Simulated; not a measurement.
# Geometry relaxation of Mg$_{2}$Si (part 1 of 2)

- system: Mg$_{2}$Si (P6₃/mmc, 6 atoms in the cell)
- method: DFT r2SCAN, scalar-relativistic, plane waves, PAW, no spin polarisation

The structure was made by swapping elements on the sites of another compound; it need not be a known phase. It belongs to a series of runs on one base structure; here: Ni -> Mg on all its sites, cell and atoms relaxed. Figures and captions count atoms from 1; the log counts them from 0 in places.

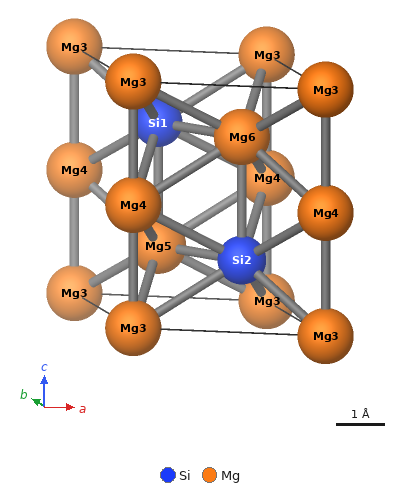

The starting structure (ball-and-stick view of the cell of the calculation, seen slightly off an axis; atoms are numbered from 1 in the order of the input). Near neighbours in the crystal (not all of them lie inside the picture): Si has 11 Mg at 2.37 to 2.71 Å; Mg has 8 Mg at 2.62 to 2.71 Å and 6 Si at 2.71 Å; Mg has 6 Mg at 2.71 Å and 5 Si at 2.37 to 2.62 Å.

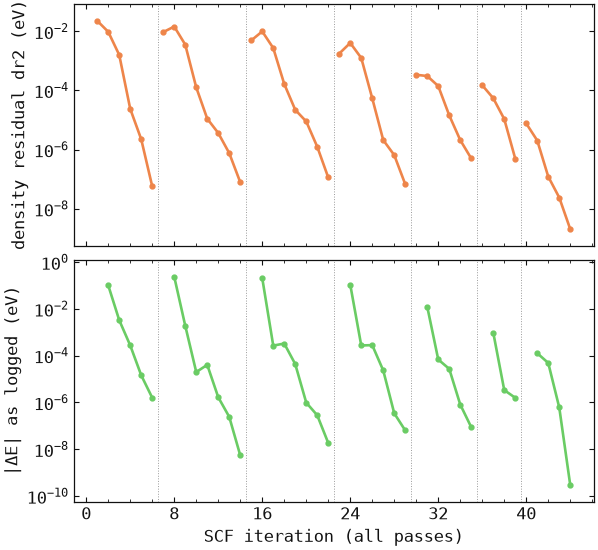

Convergence of the self-consistent field: density residual dr2 and size of the energy change against the SCF iteration. The dotted lines part the SCF passes of the relaxation: geometry steps, rejected trials and re-solves on a re-selected basis. The 7 passes take 4 to 8 iterations each, 44 in all.

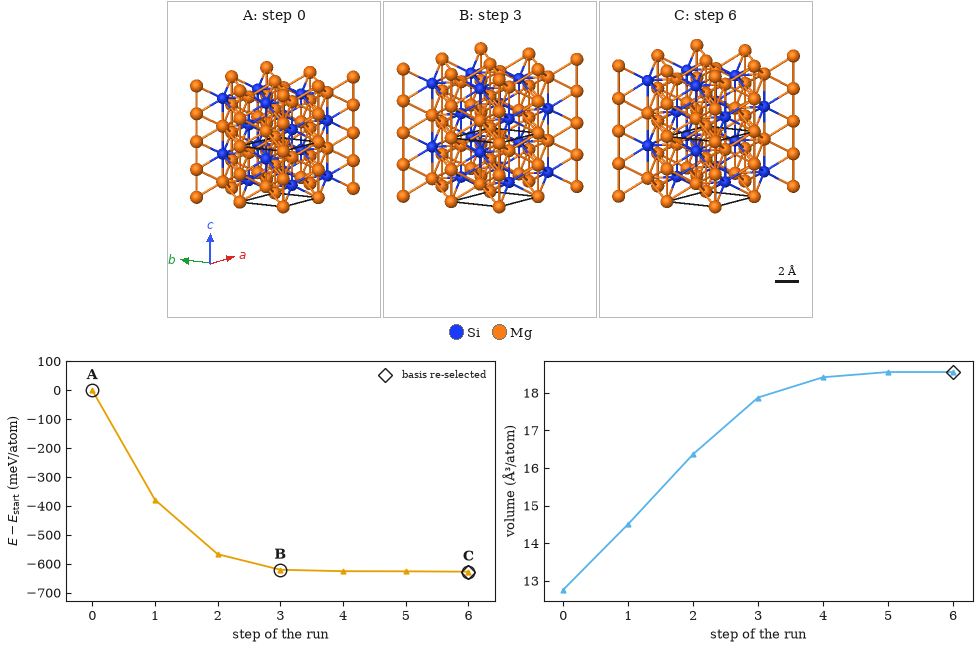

Frames of the relaxation (ball-and-stick view of the cell of the calculation, repeated 2 × 2 × 2, seen at an oblique angle) above the curves, on which the letters mark them (the first geometry is step 0 here and step 1 in the log).

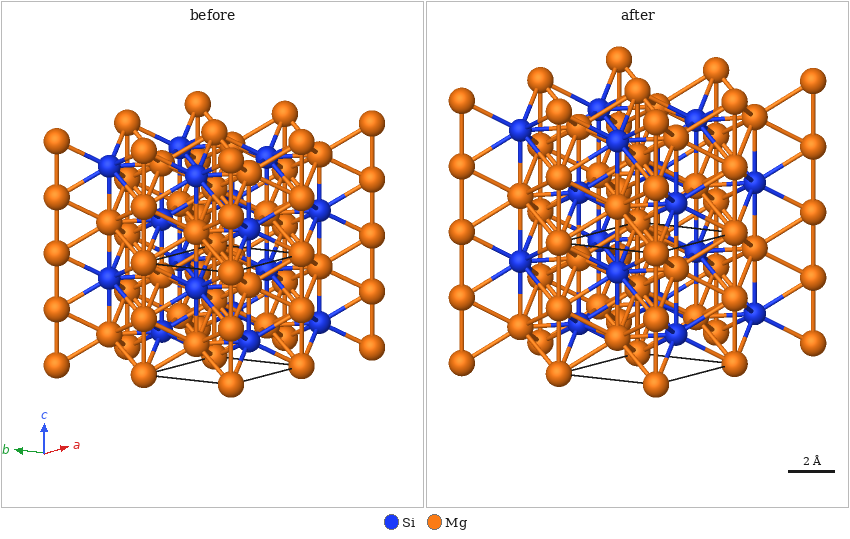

Before (left) and after (right) the relaxation, at one scale (ball-and-stick view of the cell of the calculation, repeated 2 × 2 × 2, seen at an oblique angle). The atoms keep their places relative to the cell (all moves are under 0.005 Å). Cell: a = b 4.110 → 4.581 Å (+11.4 %), c 5.233 → 6.126 Å (+17.1 %). Volume +45.4 %. Among the contacts that change: Si1–Mg5 2.617 → 3.063 Å, Mg3–Mg4 2.617 → 3.063 Å, Mg3–Mg5 2.710 → 3.056 Å, Si1–Mg3 2.710 → 3.056 Å. The space group stays P6_3/mmc (No. 194). The energy falls by 626 meV per atom in 5 geometry steps. All forces vanish by symmetry, so only the cell relaxes. Pressure: 47.45 GPa at the start and 0.03 GPa at the end. A last SCF at the same geometry on a re-selected plane-wave basis shifts the energy by −1.2 meV per atom. (Atoms are counted from 1 in the order of the input.)

The input and output of the run follow.

### Input file
```yaml
crystal:
  lattice:
    - [4.1102180005, 0.0, 0.0]
    - [-2.0551090002, 3.5595532035, 0.0]
    - [0.0, 0.0, 5.2332419394]
  atoms:
    - { symbol: Si, position: [0.3333333333, 0.6666666667, 0.75] }
    - { symbol: Si, position: [0.6666666667, 0.3333333333, 0.25] }
    - { symbol: Mg, position: [0.0, 0.0, 0.0] }
    - { symbol: Mg, position: [0.0, 0.0, 0.5] }
    - { symbol: Mg, position: [0.3333333333, 0.6666666667, 0.25] }
    - { symbol: Mg, position: [0.6666666667, 0.3333333333, 0.75] }
basis:
  ecutwfc: 500
kpoints:
  mp_grid: { grid: [6, 6, 4] }
hamiltonian:
  xc: r2scan
scf:
  occupations: { method: gaussian, width: 0.1 }
output:
  forces: true
  stress: true
  eigenvalues: true
relax:
  adjacent_minimum: "off"
  f_tol: 0.05
  max_steps: 60
  cell: { stress_tol: 0.5 }
```

Launch command:
```bash
dft run input.yaml --threads 1 --pin off --max-ram 2560MiB --backend cpu --events-out ev --progress --plain --runs-dir out
```

### What the program printed
```
Engine: dft, x86_64-unknown-linux-gnu
Pseudopotentials: kind: paw
Pseudopotential: Si, paw, valence charge 4, recommended cutoff 500 eV (meta_gga), Si.paw
Pseudopotential: Mg, paw, valence charge 10, recommended cutoff 500 eV (meta_gga), Mg.paw
Functional definition: r2SCAN
  parameter k0 = 0.174
  parameter k1 = 0.065
  parameter a1 = 4.9479
  exchange = r2scan_x(k0 = k0, k1 = k1, a1 = a1)
  correlation = r2scan_c
Crystal: 6 atoms, lattice volume = 76.565 Å³
Basis set: ecut = 500 eV, 1945 PW (Γ), exchange–correlation on 120×120×160 points (64 copies of the dense FFT grid, shifted against one another)
Bands: 30, of which v1, the nominal top of the filled ones, is band 24 counted from 1 (23 counted from 0)
Symmetry: 24 space group operations
Space group: P63/mmc (ITA 194), of the structure as read, at distance tolerance 4.2e-5 Å
k-points: 21 of 144
Non-local potential: Si, projectors of the file, l = 0: 2, l = 1: 2, l = 2: 2
Non-local potential: Mg, projectors of the file, l = 0: 3, l = 1: 2, l = 2: 1
PAW form: soft (Blöchl's): semilocal exchange-correlation on the pseudo side does not see the compensation charge
PAW frozen core: Si, regenerated for the run's functional (the file was generated under x = pbe(κ = 0.804, μ = 0.2195149727645171), c = pbe(β = 0.06672455060314922))
PAW frozen core: Mg, regenerated for the run's functional (the file was generated under x = pbe(κ = 0.804, μ = 0.2195149727645171), c = pbe(β = 0.06672455060314922))
PAW one-centre angular grid: Si, 302 points (default); XC on 160 Gauss nodes
PAW one-centre angular grid: Mg, 302 points (default); XC on 224 Gauss nodes
Initial density: superposition of atomic densities (neutral atoms: chi_scale 0, normalization atom), corrected by the library's trained network
Initial wavefunctions: pseudopotential atomic-orbital guess
Functional: x = r2scan, c = r2scan; τ floored in thin density (d = 2e-4 eV/Å³)
SCF iter   1: F=—  HF=-8979.919520 eV  |F-HF|=—  |Δ(HF+E_count)|=         —  Δρ=8.48e-3  dr2=2.27e-2  dr2_τ=3.82e-2  ethr=1.77e-3  ⟨swp⟩=6.4  Hψ=2808  notcnv=0  defer=1
preconditioner: auto → Resta (q_TF=auto, 2.524 Å⁻¹)  ε∞=4.9  [insulator: Δε(μ)=0.532 eV  Ē_g=8.602 eV  σ=0.100 eV  W_gap=0.71  n_scr=22 (ndim 8)  ℏωp=17.0 eV  f_vac=0.000  D(μ)=1.02/eV (n_scr^D=2)  ε∞_Penn≈4.9]
SCF iter   2: F=—  HF=-8980.021243 eV  |F-HF|=—  |Δ(HF+E_count)|=   1.02e-1  Δρ=4.48e-3  dr2=9.63e-3  dr2_τ=1.32e-4  ethr=4.73e-5  ⟨swp⟩=2.0  Hψ=1392  notcnv=0  defer=36
SCF iter   3: F=—  HF=-8980.024548 eV  |F-HF|=—  |Δ(HF+E_count)|=   3.30e-3  Δρ=1.46e-3  dr2=1.59e-3  dr2_τ=2.09e-5  ethr=2.01e-5  ⟨swp⟩=2.8  Hψ=1124  notcnv=0  defer=36
SCF iter   4: F=—  HF=-8980.024823 eV  |F-HF|=—  |Δ(HF+E_count)|=   2.75e-4  Δρ=1.91e-4  dr2=2.38e-5  dr2_τ=1.15e-6  ethr=3.32e-6  ⟨swp⟩=2.0  Hψ=760  notcnv=0  defer=36
SCF iter   5: F=—  HF=-8980.024838 eV  |F-HF|=—  |Δ(HF+E_count)|=   1.45e-5  Δρ=5.98e-5  dr2=2.23e-6  dr2_τ=2.81e-8  ethr=4.96e-8  ⟨swp⟩=3.0  Hψ=1081  notcnv=0  defer=36
SCF iter   6: F=-8980.024839 eV  HF=-8980.024839 eV  |F-HF|=8.43e-9  |Δ(HF+E_count)|=   1.59e-6  Δρ=9.86e-6  dr2=5.69e-8  dr2_τ=6.24e-10  ethr=2.08e-10  ⟨swp⟩=7.5  Hψ=3366  notcnv=0
SCF 1 converged in 6 iterations: F = -8980.024839 eV  dr2 = 5.69e-8
  greatest PAW one-centre occupation: 1.000 electrons in one spin orbital (limit 2), on the Mg atom at site 5 (counted from 0), in its partial waves of l = 0
relax step   1: F+E_penalty+E_count = -8980.02483924 eV  Δ(F+E_penalty+E_count) = +0.000e0 eV  max|allowed force component| = 1.669e-16 eV/Å  Δτ_max = 0.0000 Å  P = +47.453 GPa  Ω = 76.565 Å³  (6 SCF iters, dr2 threshold 1.00e-7 eV, accepted)
Crystal: 6 atoms, lattice volume = 87.050 Å³
Basis set: ecut = 500 eV, 2211 PW (Γ), exchange–correlation on 120×120×160 points (64 copies of the dense FFT grid, shifted against one another)
Initial density: handed on by an earlier stage of this run
Initial wavefunctions: those handed on with the density
iter 1 solved again at ethr=1.95e-5 eV; its pass at ethr=3.10e-3 eV (dr2=9.36e-3 eV) is discarded
SCF iter   1: F=—  HF=-8982.061053 eV  |F-HF|=—  |Δ(HF+E_count)|=         —  Δρ=3.22e-3  dr2=9.43e-3  dr2_τ=6.48e-2  ethr=1.95e-5  ⟨swp⟩=1.0  Hψ=3134  notcnv=0
preconditioner: auto → Kerker (q_TF=auto, 2.471 Å⁻¹)  [metal: Δε(μ)=0.093 eV  Ē_g=8.025 eV  σ=0.100 eV  W_gap=0.46  n_scr=22 (ndim 8)  ℏωp=15.9 eV  f_vac=0.000  D(μ)=0.99/eV (n_scr^D=2)]
SCF iter   2: F=—  HF=-8982.297962 eV  |F-HF|=—  |Δ(HF+E_count)|=   2.37e-1  Δρ=3.39e-3  dr2=1.45e-2  dr2_τ=4.22e-5  ethr=1.95e-5  ⟨swp⟩=2.0  Hψ=1261  notcnv=0
preconditioner: auto → Resta (q_TF=auto, 2.471 Å⁻¹)  ε∞=4.9  [insulator: Δε(μ)=0.438 eV  Ē_g=8.026 eV  σ=0.100 eV  W_gap=0.72  n_scr=22 (ndim 8)  ℏωp=15.9 eV  f_vac=0.000  D(μ)=1.00/eV (n_scr^D=2)  ε∞_Penn≈4.9]
SCF iter   3: F=—  HF=-8982.296040 eV  |F-HF|=—  |Δ(HF+E_count)|=   1.92e-3  Δρ=1.71e-3  dr2=3.55e-3  dr2_τ=8.08e-6  ethr=1.95e-5  ⟨swp⟩=2.0  Hψ=795  notcnv=0
SCF iter   4: F=—  HF=-8982.296060 eV  |F-HF|=—  |Δ(HF+E_count)|=   2.00e-5  Δρ=3.46e-4  dr2=1.27e-4  dr2_τ=6.30e-7  ethr=7.39e-6  ⟨swp⟩=2.0  Hψ=797  notcnv=0
SCF iter   5: F=—  HF=-8982.296101 eV  |F-HF|=—  |Δ(HF+E_count)|=   4.07e-5  Δρ=8.77e-5  dr2=1.11e-5  dr2_τ=4.41e-8  ethr=2.64e-7  ⟨swp⟩=2.0  Hψ=797  notcnv=0
SCF iter   6: F=—  HF=-8982.296102 eV  |F-HF|=—  |Δ(HF+E_count)|=   1.68e-6  Δρ=4.93e-5  dr2=3.64e-6  dr2_τ=1.58e-8  ethr=2.32e-8  ⟨swp⟩=2.6  Hψ=777  notcnv=0
SCF iter   7: F=—  HF=-8982.296103 eV  |F-HF|=—  |Δ(HF+E_count)|=   2.43e-7  Δρ=2.18e-5  dr2=7.59e-7  dr2_τ=2.54e-9  ethr=7.59e-9  ⟨swp⟩=2.0  Hψ=781  notcnv=0
SCF iter   8: F=-8982.296102 eV  HF=-8982.296103 eV  |F-HF|=1.97e-8  |Δ(HF+E_count)|=   5.54e-9  Δρ=7.10e-6  dr2=7.90e-8  dr2_τ=3.32e-10  ethr=1.25e-9  ⟨swp⟩=5.1  Hψ=2392  notcnv=0
SCF 2 converged in 8 iterations: F = -8982.296102 eV  dr2 = 7.90e-8
relax step   2: F+E_penalty+E_count = -8982.29610249 eV  Δ(F+E_penalty+E_count) = -2.271e0 eV  max|allowed force component| = 1.280e-16 eV/Å  Δτ_max = 0.0000 Å  P = +24.125 GPa  Ω = 87.050 Å³  energy of the carried Pulay correction = -2.599e-3 eV  (8 SCF iters, dr2 threshold 6.00e-7 eV, accepted)
Crystal: 6 atoms, lattice volume = 98.213 Å³
Basis set: ecut = 500 eV, 2463 PW (Γ), exchange–correlation on 120×120×160 points (64 copies of the dense FFT grid, shifted against one another)
iter 1 solved again at ethr=1.02e-5 eV; its pass at ethr=3.10e-3 eV (dr2=4.90e-3 eV) is discarded
SCF iter   1: F=—  HF=-8983.217439 eV  |F-HF|=—  |Δ(HF+E_count)|=         —  Δρ=2.20e-3  dr2=4.92e-3  dr2_τ=5.14e-2  ethr=1.02e-5  ⟨swp⟩=2.2  Hψ=3688  notcnv=0
preconditioner: auto → Kerker (q_TF=auto, 2.421 Å⁻¹)  [metal: Δε(μ)=0.088 eV  Ē_g=7.508 eV  σ=0.100 eV  W_gap=0.46  n_scr=22 (ndim 8)  ℏωp=15.0 eV  f_vac=0.000  D(μ)=0.91/eV (n_scr^D=2)]
SCF iter   2: F=—  HF=-8983.423963 eV  |F-HF|=—  |Δ(HF+E_count)|=   2.07e-1  Δρ=2.55e-3  dr2=9.93e-3  dr2_τ=3.48e-5  ethr=1.02e-5  ⟨swp⟩=2.9  Hψ=1291  notcnv=0
preconditioner: auto → Resta (q_TF=auto, 2.421 Å⁻¹)  ε∞=5.0  [insulator: Δε(μ)=0.311 eV  Ē_g=7.506 eV  σ=0.100 eV  W_gap=0.70  n_scr=22 (ndim 8)  ℏωp=15.0 eV  f_vac=0.000  D(μ)=0.94/eV (n_scr^D=2)  ε∞_Penn≈5.0]
SCF iter   3: F=—  HF=-8983.423693 eV  |F-HF|=—  |Δ(HF+E_count)|=   2.70e-4  Δρ=1.36e-3  dr2=2.72e-3  dr2_τ=6.69e-6  ethr=1.02e-5  ⟨swp⟩=2.0  Hψ=797  notcnv=0
SCF iter   4: F=—  HF=-8983.424024 eV  |F-HF|=—  |Δ(HF+E_count)|=   3.31e-4  Δρ=3.46e-4  dr2=1.66e-4  dr2_τ=7.79e-7  ethr=5.66e-6  ⟨swp⟩=2.0  Hψ=797  notcnv=0
SCF iter   5: F=—  HF=-8983.424068 eV  |F-HF|=—  |Δ(HF+E_count)|=   4.38e-5  Δρ=1.10e-4  dr2=2.21e-5  dr2_τ=7.43e-8  ethr=3.46e-7  ⟨swp⟩=2.0  Hψ=797  notcnv=0
SCF iter   6: F=—  HF=-8983.424069 eV  |F-HF|=—  |Δ(HF+E_count)|=   9.87e-7  Δρ=6.92e-5  dr2=8.95e-6  dr2_τ=3.68e-8  ethr=4.60e-8  ⟨swp⟩=2.0  Hψ=1049  notcnv=0
SCF iter   7: F=—  HF=-8983.424069 eV  |F-HF|=—  |Δ(HF+E_count)|=   2.84e-7  Δρ=2.54e-5  dr2=1.25e-6  dr2_τ=4.45e-9  ethr=1.87e-8  ⟨swp⟩=2.0  Hψ=795  notcnv=0
SCF iter   8: F=-8983.424069 eV  HF=-8983.424069 eV  |F-HF|=3.19e-8  |Δ(HF+E_count)|=   1.86e-8  Δρ=7.68e-6  dr2=1.14e-7  dr2_τ=4.20e-10  ethr=1.25e-9  ⟨swp⟩=5.3  Hψ=2405  notcnv=0
SCF 3 converged in 8 iterations: F = -8983.424069 eV  dr2 = 1.14e-7
relax step   3: F+E_penalty+E_count = -8983.42406893 eV  Δ(F+E_penalty+E_count) = -1.128e0 eV  max|allowed force component| = 2.777e-16 eV/Å  Δτ_max = 0.0000 Å  P = +9.517 GPa  Ω = 98.213 Å³  energy of the carried Pulay correction = -4.849e-3 eV  (8 SCF iters, dr2 threshold 6.00e-7 eV, accepted)
Crystal: 6 atoms, lattice volume = 107.255 Å³
Basis set: ecut = 500 eV, 2715 PW (Γ), exchange–correlation on 120×120×160 points (64 copies of the dense FFT grid, shifted against one another)
iter 1 solved again at ethr=3.57e-6 eV; its pass at ethr=3.10e-3 eV (dr2=1.71e-3 eV) is discarded
SCF iter   1: F=—  HF=-8983.637228 eV  |F-HF|=—  |Δ(HF+E_count)|=         —  Δρ=1.26e-3  dr2=1.77e-3  dr2_τ=2.52e-2  ethr=3.57e-6  ⟨swp⟩=2.4  Hψ=3558  notcnv=0
preconditioner: auto → Resta (q_TF=auto, 2.386 Å⁻¹)  ε∞=5.0  [insulator: Δε(μ)=0.171 eV  Ē_g=7.146 eV  σ=0.100 eV  W_gap=0.68  n_scr=22 (ndim 8)  ℏωp=14.3 eV  f_vac=0.000  D(μ)=1.00/eV (n_scr^D=2)  ε∞_Penn≈5.0]
SCF iter   2: F=—  HF=-8983.746557 eV  |F-HF|=—  |Δ(HF+E_count)|=   1.09e-1  Δρ=1.53e-3  dr2=4.05e-3  dr2_τ=1.69e-5  ethr=3.57e-6  ⟨swp⟩=2.9  Hψ=1318  notcnv=0
SCF iter   3: F=—  HF=-8983.746831 eV  |F-HF|=—  |Δ(HF+E_count)|=   2.74e-4  Δρ=8.78e-4  dr2=1.26e-3  dr2_τ=4.54e-6  ethr=3.57e-6  ⟨swp⟩=2.0  Hψ=797  notcnv=0
SCF iter   4: F=—  HF=-8983.747113 eV  |F-HF|=—  |Δ(HF+E_count)|=   2.83e-4  Δρ=1.99e-4  dr2=5.44e-5  dr2_τ=2.26e-7  ethr=2.62e-6  ⟨swp⟩=2.0  Hψ=797  notcnv=0
SCF iter   5: F=—  HF=-8983.747137 eV  |F-HF|=—  |Δ(HF+E_count)|=   2.34e-5  Δρ=3.51e-5  dr2=2.10e-6  dr2_τ=1.03e-8  ethr=1.13e-7  ⟨swp⟩=2.0  Hψ=797  notcnv=0
SCF iter   6: F=—  HF=-8983.747137 eV  |F-HF|=—  |Δ(HF+E_count)|=   3.45e-7  Δρ=1.83e-5  dr2=6.51e-7  dr2_τ=3.19e-9  ethr=1.25e-9  ⟨swp⟩=6.0  Hψ=2494  notcnv=0
SCF iter   7: F=-8983.747137 eV  HF=-8983.747137 eV  |F-HF|=1.76e-8  |Δ(HF+E_count)|=   6.39e-8  Δρ=5.52e-6  dr2=6.75e-8  dr2_τ=2.21e-10  ethr=1.25e-9  ⟨swp⟩=4.1  Hψ=1924  notcnv=0
SCF 4 converged in 7 iterations: F = -8983.747137 eV  dr2 = 6.75e-8
```

Cost: the r2SCAN cell relaxation behind this (6 atoms in its input) took 34 s (wall time) on one thread of virtual AMD Turin (Zen 5), with a peak memory of 0.68 GiB. The host was shared with other jobs. The program was a development build.
